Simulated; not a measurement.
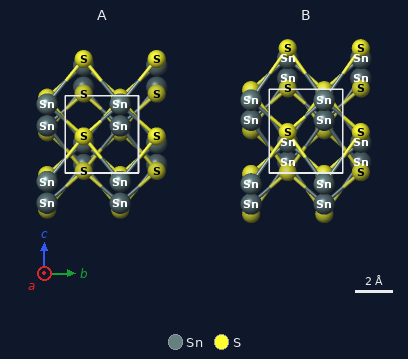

Two geometries of a crystal of SnS (set up in Pnma), drawn at one scale. One is the start of a relaxation, the other its converged end. A ball-and-stick model of the cell of the calculation, seen along the a axis.

Level of theory: DFT LDA, scalar-relativistic, plane waves, PAW. Set-up: plane-wave cutoff 420 eV; k-point mesh 4 × 8 × 6; occupations gaussian; smearing width 0.02 eV; no spin polarisation; cell and atoms relaxed; force threshold 0.005 eV/Å; at most 80 steps.

Q: Which geometry has the lower energy?

A: Structure A is the relaxed one. Over 7 accepted moves (8 points after the start) the energy falls by 35.3 meV per atom. The largest force component goes from 0.027 to 0.0036 eV/Å. The pressure goes from −3.10 to 0.01 GPa. The SCF was repeated once at an unchanged geometry on a basis and grid sized afresh for the cell, which shifted the energy by 0.4 meV per atom at most. The largest moves relative to the cell, 0.098 Å, are those of S atoms. Largest moves by element: S 0.098 Å, Sn 0.096 Å. Cell: a 11.392 → 10.972 Å (−3.7 %), b 3.957 → 3.953 Å (−0.1 %), c 4.533 → 4.186 Å (−7.6 %). Volume −11.1 %. Among the contacts that change: S–Sn 3.454 → 3.157 Å, S–Sn 2.630 → 2.616 Å, S–Sn 2.647 → 2.654 Å. Bond angles that change, for instance: Sn–S–Sn 105.3° → 101.7°. The space group stays Pnma (No. 62).

Run time: the LDA cell relaxation behind this (8 atoms in its input) needed 42 s of wall time on 4 threads of Intel Xeon 6975P-C (Granite Rapids), with a peak memory of 0.88 GiB. The command was `dft run input.yaml --threads 4 --pin off --max-ram 8192MiB --backend cpu --events-out ev --progress --plain --runs-dir out`. The host was shared, so the time is rough. The program was a development build.
